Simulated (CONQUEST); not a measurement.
**CaTl: molecular dynamics (part 2 of 4)**

The same run, continued: CaTl (Pm-3m, 2 atoms in the cell); Kohn-Sham DFT of a periodic cell, PBE, PseudoDojo NC PBE, no spin polarisation (CONQUEST 1.3); 5×5×5 k-mesh, fermi-dirac of 0.05 eV. The structure derives from an entry of the Crystallography Open Database. It belongs to a series of runs on one base structure; here: volume scaled by 1.04.

Geometry of the input (Å; fractional positions):
```
3.8976  0.0000  0.0000
0.0000  3.8976  0.0000
0.0000  0.0000  3.8976
Tl 0.5000  0.5000  0.5000
Ca 0.0000  0.0000  0.0000
```

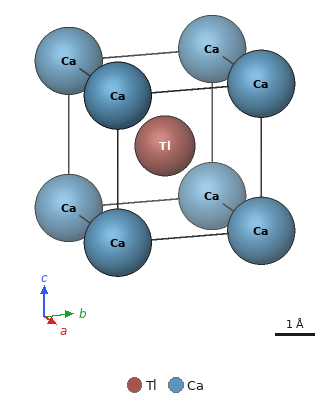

Fig. 1: The input geometry (spheres-only view of the cell of the calculation, seen slightly off an axis).

### What the program printed, continued
```
    MD step:      5 KE:         0.00298704 Ha IntEnergy:         -99.52929278 Ha TotalEnergy:         -99.52630574 Ha
    Ionic temperature       :    314.41522086 K
    Maximum force:               0.00371343 Ha/A
    Force Residual:              0.00381325 Ha/A
    Energy change:               0.00003972 Ha
    Conserved quantity H'   :    -99.52682009 Ha
    Components of conserved quantity
    Kinetic energy          :      0.00298704 Ha
    Potential energy        :    -99.52929278 Ha
    SVR energy              :     -0.00092588 Ha

      Simulation cell dimensions:     3.8976 A  x     3.8976 A  x     3.8976 A

      Atomic coordinates (A )
         Atom         X         Y         Z  Species
            1    3.6897    3.6800    3.7005        1
            2    7.3296    0.0138    7.2747        2
    get_T_and_KE: KE:     0.003193 Ha
    get_T_and_KE: T:    336.073695 K
    get_P_and_stress:  P:     1.198528 GPa
    get_P_and_stress: PV:     0.000000 Ha
    write_md_data: starting

    md_run: iteration     6
    integrate_pt: first call
    update_pos_and_box: starting

    Screened ion int: energy:     -73.693342921439 Ha

      PulayMixSC: Starting Pulay mixing, A_up =  0.500 A_dn =  0.500
      PulayMixSC: Spin non-polarised calculation.
          Harris-Foulkes Energy            :       -99.529243769880082 Ha
          Free Energy (E-TS)               :       -99.529783870389238 Ha
      PulayMixSC: Pulay iteration     1 residual:              0.13588E-04
          Harris-Foulkes Energy            :       -99.529243086367984 Ha
          Free Energy (E-TS)               :       -99.529783557875220 Ha
      PulayMixSC: Pulay iteration     2 residual:              0.40704E-05
      PulayMixSC: Reached SCF tolerance of  0.40704E-05 after      2 iterations
      | Number of electrons      =        23.000024
      | GS Energy as E-(1/2)TS   =       -99.529513322121602 Ha
      | Free Energy as E-TS      =       -99.529783557875220 Ha
      |* Harris-Foulkes energy   =       -99.529243086367984 Ha
      |* DFT total energy        =       -99.529243076692282 Ha

      force: Maximum force :        0.00456619(Ha/A ) on atom         1 in z direction
      force: Force Residual:        0.00463437 Ha/A
      force: Total stress:         -1.09910516    -0.99737893    -1.09627840 GPa
      force: Average pressure:      1.06425416 GPa

      get_E_and_F: Change in energy during last step of electronic optimisation:  0.68351E-06
    integrate_pt: second call

    MD step:      6 KE:         0.00313622 Ha IntEnergy:         -99.52924309 Ha TotalEnergy:         -99.52610686 Ha
    Ionic temperature       :    330.11854479 K
    Maximum force:               0.00456619 Ha/A
    Force Residual:              0.00463437 Ha/A
    Energy change:               0.00004969 Ha
    Conserved quantity H'   :    -99.52703274 Ha
    Components of conserved quantity
    Kinetic energy          :      0.00313622 Ha
    Potential energy        :    -99.52924309 Ha
    SVR energy              :      0.00025890 Ha

      Simulation cell dimensions:     3.8976 A  x     3.8976 A  x     3.8976 A

      Atomic coordinates (A )
         Atom         X         Y         Z  Species
            1    3.6913    3.6794    3.7045        1
            2    7.3215    0.0169    7.2542        2
    get_T_and_KE: KE:     0.002544 Ha
    get_T_and_KE: T:    267.763445 K
    get_P_and_stress:  P:     1.189124 GPa
    get_P_and_stress: PV:     0.000000 Ha
    write_md_data: starting

    md_run: iteration     7
    integrate_pt: first call
    update_pos_and_box: starting

    Screened ion int: energy:     -73.692627898382 Ha

      PulayMixSC: Starting Pulay mixing, A_up =  0.500 A_dn =  0.500
      PulayMixSC: Spin non-polarised calculation.
          Harris-Foulkes Energy            :       -99.529190542238837 Ha
          Free Energy (E-TS)               :       -99.529721011701454 Ha
      PulayMixSC: Pulay iteration     1 residual:              0.11692E-04
          Harris-Foulkes Energy            :       -99.529190165938942 Ha
          Free Energy (E-TS)               :       -99.529720951892514 Ha
      PulayMixSC: Pulay iteration     2 residual:              0.35544E-05
      PulayMixSC: Reached SCF tolerance of  0.35544E-05 after      2 iterations
      | Number of electrons      =        23.000024
      | GS Energy as E-(1/2)TS   =       -99.529455558915728 Ha
      | Free Energy as E-TS      =       -99.529720951892514 Ha
      |* Harris-Foulkes energy   =       -99.529190165938942 Ha
      |* DFT total energy        =       -99.529190158526603 Ha

      force: Maximum force :        0.00522028(Ha/A ) on atom         1 in z direction
      force: Force Residual:        0.00537136 Ha/A
      force: Total stress:         -1.12285641    -1.01107116    -1.12340644 GPa
      force: Average pressure:      1.08577800 GPa

      get_E_and_F: Change in energy during last step of electronic optimisation:  0.37630E-06
    integrate_pt: second call

    MD step:      7 KE:         0.00248398 Ha IntEnergy:         -99.52919017 Ha TotalEnergy:         -99.52670619 Ha
    Ionic temperature       :    261.46324730 K
    Maximum force:               0.00522028 Ha/A
    Force Residual:              0.00537136 Ha/A
    Energy change:               0.00005292 Ha
    Conserved quantity H'   :    -99.52644729 Ha
    Components of conserved quantity
    Kinetic energy          :      0.00248398 Ha
    Potential energy        :    -99.52919017 Ha
    SVR energy              :     -0.00159771 Ha

      Simulation cell dimensions:     3.8976 A  x     3.8976 A  x     3.8976 A

      Atomic coordinates (A )
         Atom         X         Y         Z  Species
            1    3.6927    3.6789    3.7081        1
            2    7.3143    0.0197    7.2359        2
    get_T_and_KE: KE:     0.003412 Ha
    get_T_and_KE: T:    359.176339 K
    get_P_and_stress:  P:     1.253278 GPa
    get_P_and_stress: PV:     0.000000 Ha
    write_md_data: starting

    md_run: iteration     8
    integrate_pt: first call
    update_pos_and_box: starting

    Screened ion int: energy:     -73.691664091956 Ha

      PulayMixSC: Starting Pulay mixing, A_up =  0.500 A_dn =  0.500
      PulayMixSC: Spin non-polarised calculation.
          Harris-Foulkes Energy            :       -99.529117087231469 Ha
          Free Energy (E-TS)               :       -99.529636288964241 Ha
      PulayMixSC: Pulay iteration     1 residual:              0.13532E-04
          Harris-Foulkes Energy            :       -99.529116763479408 Ha
          Free Energy (E-TS)               :       -99.529636318629613 Ha
      PulayMixSC: Pulay iteration     2 residual:              0.40848E-05
      PulayMixSC: Reached SCF tolerance of  0.40848E-05 after      2 iterations
      | Number of electrons      =        23.000024
      | GS Energy as E-(1/2)TS   =       -99.529376541054518 Ha
      | Free Energy as E-TS      =       -99.529636318629613 Ha
      |* Harris-Foulkes energy   =       -99.529116763479408 Ha
      |* DFT total energy        =       -99.529116752865505 Ha

      force: Maximum force :        0.00614840(Ha/A ) on atom         1 in z direction
      force: Force Residual:        0.00631833 Ha/A
      force: Total stress:         -1.13529494    -1.06478800    -1.14369009 GPa
      force: Average pressure:      1.11459101 GPa

      get_E_and_F: Change in energy during last step of electronic optimisation:  0.32375E-06
    integrate_pt: second call

    MD step:      8 KE:         0.00333094 Ha IntEnergy:         -99.52911676 Ha TotalEnergy:         -99.52578582 Ha
    Ionic temperature       :    350.61481331 K
    Maximum force:               0.00614840 Ha/A
    Force Residual:              0.00631833 Ha/A
    Energy change:               0.00007340 Ha
    Conserved quantity H'   :    -99.52738353 Ha
    Components of conserved quantity
    Kinetic energy          :      0.00333094 Ha
    Potential energy        :    -99.52911676 Ha
    SVR energy              :     -0.00144074 Ha

      Simulation cell dimensions:     3.8976 A  x     3.8976 A  x     3.8976 A

      Atomic coordinates (A )
         Atom         X         Y         Z  Species
            1    3.6944    3.6782    3.7123        1
            2    7.3059    0.0230    7.2147        2
    get_T_and_KE: KE:     0.003252 Ha
    get_T_and_KE: T:    342.353620 K
    get_P_and_stress:  P:     1.274246 GPa
    get_P_and_stress: PV:     0.000000 Ha
    write_md_data: starting

    md_run: iteration     9
    integrate_pt: first call
    update_pos_and_box: starting

    Screened ion int: energy:     -73.690583826777 Ha

      PulayMixSC: Starting Pulay mixing, A_up =  0.500 A_dn =  0.500
      PulayMixSC: Spin non-polarised calculation.
          Harris-Foulkes Energy            :       -99.529030279040626 Ha
          Free Energy (E-TS)               :       -99.529538887068469 Ha
      PulayMixSC: Pulay iteration     1 residual:              0.12692E-04
          Harris-Foulkes Energy            :       -99.529029496803275 Ha
          Free Energy (E-TS)               :       -99.529538407313183 Ha
      PulayMixSC: Pulay iteration     2 residual:              0.39239E-05
      PulayMixSC: Reached SCF tolerance of  0.39239E-05 after      2 iterations
      | Number of electrons      =        23.000025
      | GS Energy as E-(1/2)TS   =       -99.529283952058236 Ha
      | Free Energy as E-TS      =       -99.529538407313183 Ha
      |* Harris-Foulkes energy   =       -99.529029496803275 Ha
      |* DFT total energy        =       -99.529029487295787 Ha

      force: Maximum force :        0.00706662(Ha/A ) on atom         1 in z direction
      force: Force Residual:        0.00741326 Ha/A
      force: Total stress:         -1.16604783    -1.10806861    -1.12922654 GPa
      force: Average pressure:      1.13444766 GPa

      get_E_and_F: Change in energy during last step of electronic optimisation:  0.78224E-06
    integrate_pt: second call

    MD step:      9 KE:         0.00315846 Ha IntEnergy:         -99.52902950 Ha TotalEnergy:         -99.52587104 Ha
    Ionic temperature       :    332.45920455 K
    Maximum force:               0.00706662 Ha/A
    Force Residual:              0.00741326 Ha/A
    Energy change:               0.00008727 Ha
    Conserved quantity H'   :    -99.52731178 Ha
    Components of conserved quantity
    Kinetic energy          :      0.00315846 Ha
    Potential energy        :    -99.52902950 Ha
    SVR energy              :     -0.00403649 Ha

      Simulation cell dimensions:     3.8976 A  x     3.8976 A  x     3.8976 A

      Atomic coordinates (A )
         Atom         X         Y         Z  Species
            1    3.6960    3.6776    3.7163        1
            2    7.2978    0.0261    7.1941        2
    get_T_and_KE: KE:     0.004456 Ha
    get_T_and_KE: T:    469.073060 K
    get_P_and_stress:  P:     1.353197 GPa
    get_P_and_stress: PV:     0.000000 Ha
    write_md_data: starting

    md_run: iteration    10
    integrate_pt: first call
    update_pos_and_box: starting

    Screened ion int: energy:     -73.689143403368 Ha

      PulayMixSC: Starting Pulay mixing, A_up =  0.500 A_dn =  0.500
      PulayMixSC: Spin non-polarised calculation.
          Harris-Foulkes Energy            :       -99.528907238783205 Ha
          Free Energy (E-TS)               :       -99.529403898857282 Ha
      PulayMixSC: Pulay iteration     1 residual:              0.14759E-04
          Harris-Foulkes Energy            :       -99.528906294031728 Ha
          Free Energy (E-TS)               :       -99.529403265709831 Ha
      PulayMixSC: Pulay iteration     2 residual:              0.45747E-05
      PulayMixSC: Reached SCF tolerance of  0.45747E-05 after      2 iterations
      | Number of electrons      =        23.000025
      | GS Energy as E-(1/2)TS   =       -99.529154779870780 Ha
      | Free Energy as E-TS      =       -99.529403265709831 Ha
      |* Harris-Foulkes energy   =       -99.528906294031728 Ha
      |* DFT total energy        =       -99.528906280532013 Ha

      force: Maximum force :        0.00818504(Ha/A ) on atom         1 in z direction
      force: Force Residual:        0.00867437 Ha/A
      force: Total stress:         -1.20827570    -1.17881895    -1.12824956 GPa
      force: Average pressure:      1.17178140 GPa

      get_E_and_F: Change in energy during last step of electronic optimisation:  0.94475E-06
    integrate_pt: second call

    MD step:     10 KE:         0.00432593 Ha IntEnergy:         -99.52890629 Ha TotalEnergy:         -99.52458036 Ha
    Ionic temperature       :    455.34698560 K
    Maximum force:               0.00818504 Ha/A
    Force Residual:              0.00867437 Ha/A
    Energy change:               0.00012320 Ha
    Conserved quantity H'   :    -99.52861685 Ha
    Components of conserved quantity
    Kinetic energy          :      0.00432593 Ha
    Potential energy        :    -99.52890629 Ha
    SVR energy              :     -0.00089296 Ha

      Simulation cell dimensions:     3.8976 A  x     3.8976 A  x     3.8976 A

      Atomic coordinates (A )
         Atom         X         Y         Z  Species
            1    3.6979    3.6769    3.7210        1
            2    7.2882    0.0298    7.1700        2
    get_T_and_KE: KE:     0.002754 Ha
    get_T_and_KE: T:    289.903331 K
    get_P_and_stress:  P:     1.306976 GPa
    get_P_and_stress: PV:     0.000000 Ha
    write_md_data: starting

    md_run: iteration    11
    integrate_pt: first call
    update_pos_and_box: starting

    Screened ion int: energy:     -73.687882082466 Ha

      PulayMixSC: Starting Pulay mixing, A_up =  0.500 A_dn =  0.500
      PulayMixSC: Spin non-polarised calculation.
          Harris-Foulkes Energy            :       -99.528794550565493 Ha
          Free Energy (E-TS)               :       -99.529282513448976 Ha
      PulayMixSC: Pulay iteration     1 residual:              0.10971E-04
          Harris-Foulkes Energy            :       -99.528794145605161 Ha
          Free Energy (E-TS)               :       -99.529282302921544 Ha
      PulayMixSC: Pulay iteration     2 residual:              0.35239E-05
      PulayMixSC: Reached SCF tolerance of  0.35239E-05 after      2 iterations
      | Number of electrons      =        23.000024
      | GS Energy as E-(1/2)TS   =       -99.529038224263346 Ha
      | Free Energy as E-TS      =       -99.529282302921544 Ha
      |* Harris-Foulkes energy   =       -99.528794145605161 Ha
      |* DFT total energy        =       -99.528794138248060 Ha

      force: Maximum force :        0.00893237(Ha/A ) on atom         1 in z direction
      force: Force Residual:        0.00963575 Ha/A
      force: Total stress:         -1.24853016    -1.23431091    -1.12820171 GPa
      force: Average pressure:      1.20368093 GPa

      get_E_and_F: Change in energy during last step of electronic optimisation:  0.40496E-06
    integrate_pt: second call

    MD step:     11 KE:         0.00263683 Ha IntEnergy:         -99.52879415 Ha TotalEnergy:         -99.52615732 Ha
    Ionic temperature       :    277.55206473 K
    Maximum force:               0.00893237 Ha/A
    Force Residual:              0.00963575 Ha/A
    Energy change:               0.00011215 Ha
    Conserved quantity H'   :    -99.52705028 Ha
    Components of conserved quantity
    Kinetic energy          :      0.00263683 Ha
    Potential energy        :    -99.52879415 Ha
    SVR energy              :     -0.00123924 Ha

      Simulation cell dimensions:     3.8976 A  x     3.8976 A  x     3.8976 A

      Atomic coordinates (A )
         Atom         X         Y         Z  Species
            1    3.6993    3.6763    3.7247        1
            2    7.2808    0.0327    7.1510        2
    get_T_and_KE: KE:     0.002810 Ha
    get_T_and_KE: T:    295.776370 K
    get_P_and_stress:  P:     1.341615 GPa
    get_P_and_stress: PV:     0.000000 Ha
    write_md_data: starting

    md_run: iteration    12
    integrate_pt: first call
    update_pos_and_box: starting

    Screened ion int: energy:     -73.686491243499 Ha

      PulayMixSC: Starting Pulay mixing, A_up =  0.500 A_dn =  0.500
      PulayMixSC: Spin non-polarised calculation.
          Harris-Foulkes Energy            :       -99.528668742741800 Ha
          Free Energy (E-TS)               :       -99.529148265800231 Ha
      PulayMixSC: Pulay iteration     1 residual:              0.11190E-04
          Harris-Foulkes Energy            :       -99.528668298658872 Ha
          Free Energy (E-TS)               :       -99.529147992805221 Ha
      PulayMixSC: Pulay iteration     2 residual:              0.35320E-05
      PulayMixSC: Reached SCF tolerance of  0.35320E-05 after      2 iterations
      | Number of electrons      =        23.000023
      | GS Energy as E-(1/2)TS   =       -99.528908145732046 Ha
      | Free Energy as E-TS      =       -99.529147992805221 Ha
      |* Harris-Foulkes energy   =       -99.528668298658872 Ha
      |* DFT total energy        =       -99.528668290628929 Ha

      force: Maximum force :        0.00983714(Ha/A ) on atom         1 in z direction
      force: Force Residual:        0.01058079 Ha/A
      force: Total stress:         -1.27203617    -1.29483366    -1.13053941 GPa
      force: Average pressure:      1.23246975 GPa

      get_E_and_F: Change in energy during last step of electronic optimisation:  0.44408E-06
    integrate_pt: second call

    MD step:     12 KE:         0.00267870 Ha IntEnergy:         -99.52866830 Ha TotalEnergy:         -99.52598960 Ha
    Ionic temperature       :    281.95915392 K
    Maximum force:               0.00983714 Ha/A
    Force Residual:              0.01058079 Ha/A
    Energy change:               0.00012585 Ha
    Conserved quantity H'   :    -99.52722884 Ha
    Components of conserved quantity
    Kinetic energy          :      0.00267870 Ha
    Potential energy        :    -99.52866830 Ha
    SVR energy              :     -0.00146753 Ha

      Simulation cell dimensions:     3.8976 A  x     3.8976 A  x     3.8976 A
```

The PBE dynamics run behind this took 2.3 min (wall time) on one thread of AMD EPYC 9R45 (Zen 5). The command was `Conquest`. The host was shared with other jobs.
